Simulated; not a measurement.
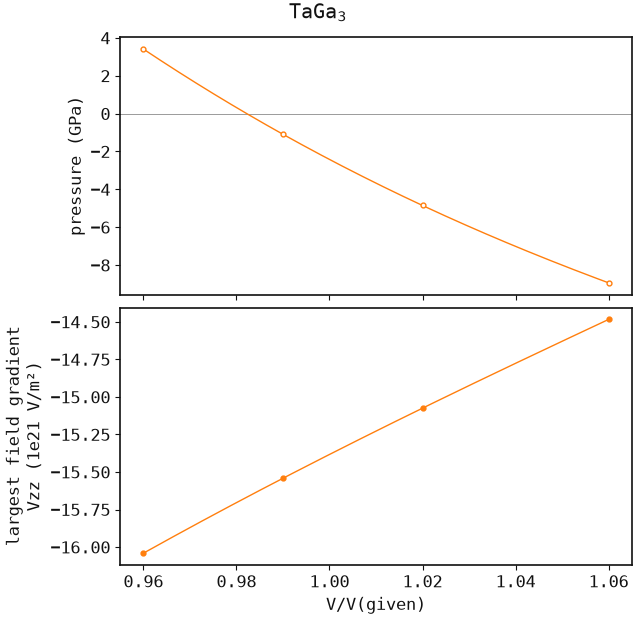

Plotted: pressure and largest field gradient Vzz against V/V(given) for TaGa₃, space group I4/mmm (No. 139).

Starting cell:
```cif
data_structure
_symmetry_space_group_name_H-M 'P 1'
_symmetry_Int_Tables_number 1
_cell_length_a 5.1132
_cell_length_b 5.1132
_cell_length_c 5.1132
_cell_angle_alpha 136.421
_cell_angle_beta 136.421
_cell_angle_gamma 63.330
_cell_volume 62.71
loop_
_atom_site_label
_atom_site_type_symbol
_atom_site_fract_x
_atom_site_fract_y
_atom_site_fract_z
_atom_site_occupancy
Ta1 Ta 0.00000 0.00000 0.00000 1
Ga1 Ga 0.75000 0.25000 0.50000 1
Ga2 Ga 0.25000 0.75000 0.50000 1
Ga3 Ga 0.50000 0.50000 0.00000 1
```

Method: periodic Kohn-Sham DFT of a crystal at fixed atoms, scaled to the stated factor times the given cell; pressure positive in compression. Level: PBEsol.

method all-electron PAW; relativity scalar; k mesh 14×14×14; occupations Fermi–Dirac; smearing width 0.05 eV; nucleus Gaussian.

V(given) is 15.68 Å³/atom.

Question: How does the pressure vary with V/V(given)?

Answer: It falls from 3.4 GPa at V/V(given) 0.96 to −8.9 GPa at 1.06, and changes sign near 0.98.

Question: Read off the course of the largest field gradient Vzz.

Answer: It rises from −16.041 1e21 V/m² at V/V(given) 0.96 to −14.484 1e21 V/m² at 1.06.

Caveats: field gradient without spin-orbit coupling on heavy atoms; no gap: field gradients move with the k mesh; no spin-orbit coupling on heavy atoms; the atomic fractions, and in a volume scan the shape, are frozen while scaling, which makes layered, chain and framework solids too stiff.

Time and hardware: 4 timed runs behind this (inputs of 4 atoms) needed 2.7 to 3.3 min of wall time each, on one thread of Intel Xeon Platinum 8259CL (Skylake/Cascade Lake). Launch command: `dft run input.yaml --threads 1 --pin off --max-ram 4096MiB --backend cpu --events-out ev --progress --plain --runs-dir out`. The hosts were shared, so the times are rough. The program was a development build.
